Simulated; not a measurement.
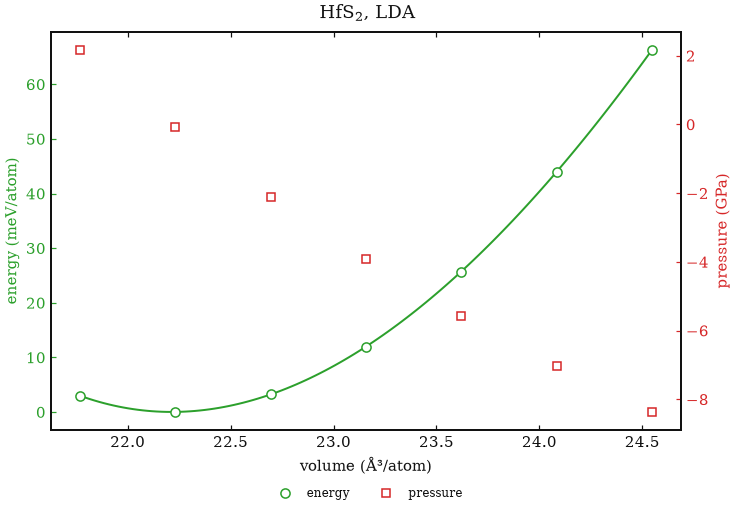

Energy and pressure against volume for HfS₂, space group P-3m1 (No. 164).

A third-order Birch–Murnaghan fit gives V0 = 22.21 Å³/atom, B0 = 103 GPa and B′ = 4.0. The energy is 2.97 meV/atom at volume 21.77 Å³/atom and 66.31 meV/atom at 24.55 Å³/atom; the lowest computed point is at volume 22.23 Å³/atom (0.01 meV/atom), and no other minimum shows. The pressure falls from 2.17 GPa at volume 21.77 Å³/atom to −8.37 GPa at 24.55 Å³/atom, and changes sign near 22.21 Å³/atom.

Computed with an electronic-structure code: plane-wave DFT, no spin polarisation; energies at scaled volumes of the given cell, shape and fractions fixed, counted from the fit's minimum, third-order Birch-Murnaghan fit. Level: LDA.

- k mesh: 8×8×5
- occupations: Fermi–Dirac
- smearing width: 0.05 eV
- potentials: built-in PAW
- wave cutoff: 420 eV
- density cutoff: 1680 eV

Starting cell:
```
CELL_PARAMETERS angstrom
3.63966 0.00000 0.00000
-1.81983 3.15204 0.00000
0.00000 0.00000 6.05556
ATOMIC_POSITIONS crystal
Hf 0.00000 0.00000 0.00000
S 0.33333 0.66667 0.23605
S 0.66667 0.33333 0.76395
```

Note: the atomic fractions, and in a volume scan the shape, are frozen while scaling, which makes layered, chain and framework solids too stiff.

Run time: the LDA equation of state behind this (3 atoms in its input) took 13 s of wall time on 2 threads of Intel Xeon Platinum 8488C (Sapphire Rapids). The host was shared, and the program was a development build.
